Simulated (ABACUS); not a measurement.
System: rocksalt NaF, space group Fm-3m (No. 225), 2 atoms in the primitive cell. The cell is scaled uniformly. ABACUS; PBEsol, PseudoDojo NC SR 0.4.1 PBEsol standard, no spin polarisation, no spin-orbit coupling, 10×10×10 k mesh, 1211 eV cutoff.

At 12.49 Å³/atom the lowest conduction levels at the points plotted lie 6.18 eV (Γ) and 10.62 eV (L) above the valence top at Γ.

**How does each level move from 11.74 Å³/atom to 13.24 Å³/atom?**

Γ falls by 0.63 eV and L falls by 0.72 eV. Straight lines against ln V have slopes of −5.2 eV at Γ and −6.0 eV at L. The lowest is the one at Γ, over the whole range, so among these points the gap stays direct.

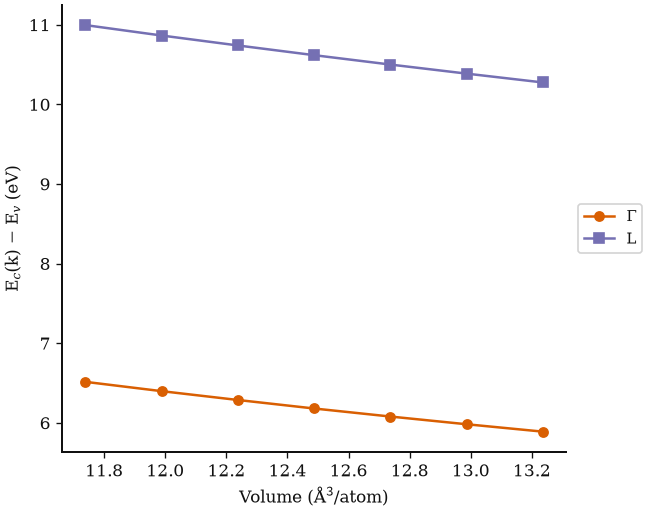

Lowest conduction level at each named k point, counted from the valence-band top at Γ.

| volume | Γ (eV) | L (eV) | pressure (GPa) |
| --- | --- | --- | --- |
| 11.74 Å³/atom | 6.51 | 11.00 | 3.0 |
| 11.99 Å³/atom | 6.40 | 10.87 | 1.7 |
| 12.24 Å³/atom | 6.29 | 10.74 | 0.6 |
| 12.49 Å³/atom | 6.18 | 10.62 | −0.4 |
| 12.74 Å³/atom | 6.08 | 10.50 | −1.3 |
| 12.99 Å³/atom | 5.98 | 10.39 | −2.1 |
| 13.24 Å³/atom | 5.89 | 10.28 | −2.8 |

LDA, GGA and most meta-GGA functionals understate gaps.

Timing: 7 timed runs behind this (PBEsol equation of state; inputs of 2 atoms) took 5.5 to 6.1 s of wall time each (median 5.9 s), on 4 MPI ranks of Intel Xeon Platinum 8375C (Ice Lake). Launch command: `OMP_NUM_THREADS=1 mpirun -np 4 abacus > log`. The hosts were shared, so the times are rough.
